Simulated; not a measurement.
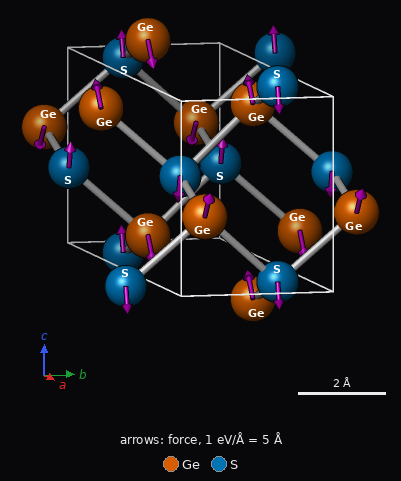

Starting geometry of a crystal of GeS (built on the database structure type) with the computed forces as purple arrows. Style: ball-and-stick. Shown: the cell of the calculation, slightly off an axis.

Level of theory: DFT, PBEsol, plane waves, PAW. Set-up: plane-wave cutoff 420 eV; k-point mesh 2 × 6 × 6; occupations fermi dirac; smearing width 0.03 eV; no spin polarisation; cell and atoms relaxed; force threshold 0.01 eV/Å; at most 120 steps.

Q: Is this structure relaxed? If not, where do the atoms go?

A: It isn't relaxed: the largest force vector, on Ge atoms, is 0.17 eV/Å. The atoms end up moving mostly along the starting forces (cosine between the two patterns 0.94). The energy falls by 0.177 eV per cell of the calculation in 6 accepted moves (8 points after the start). Largest force component: 0.13 eV/Å at the start, 0.00058 eV/Å at the end. Pressure: −1.36 GPa at the start and 0.01 GPa at the end. The line search rejected the trial step at point 3 of the run, counted from 0. At 1 point the geometry stayed and the basis and grid were re-selected for the new cell (energy shift of 2.2 meV per cell of the calculation at most each time). The largest moves relative to the cell, 0.099 Å, are those of Ge and S atoms. Largest moves by element: Ge 0.099 Å, S 0.098 Å. Cell: a 10.781 → 10.341 Å (−4.1 %), b 3.603 → 3.666 Å (+1.7 %), c 4.523 → 4.155 Å (−8.1 %). Volume −10.4 %. Among the contacts that change: Ge–S 2.422 → 2.448 Å. Among the angles between lasting bonds that change: Ge–S–Ge 107.2° → 104.1°, S–Ge–S 93.7° → 90.7°. The space group stays Pnma (No. 62).

Timing: the PBEsol relaxation behind this (8 atoms in its input) needed 31 s of wall time on 4 threads of Arm Neoverse V2, with a peak memory of 0.64 GiB. Launch command: `dft run input.yaml --threads 4 --pin off --max-ram 4608MiB --backend cpu --events-out ev --progress --plain --runs-dir out`. The host was shared, so the time is rough. The program was a development build.
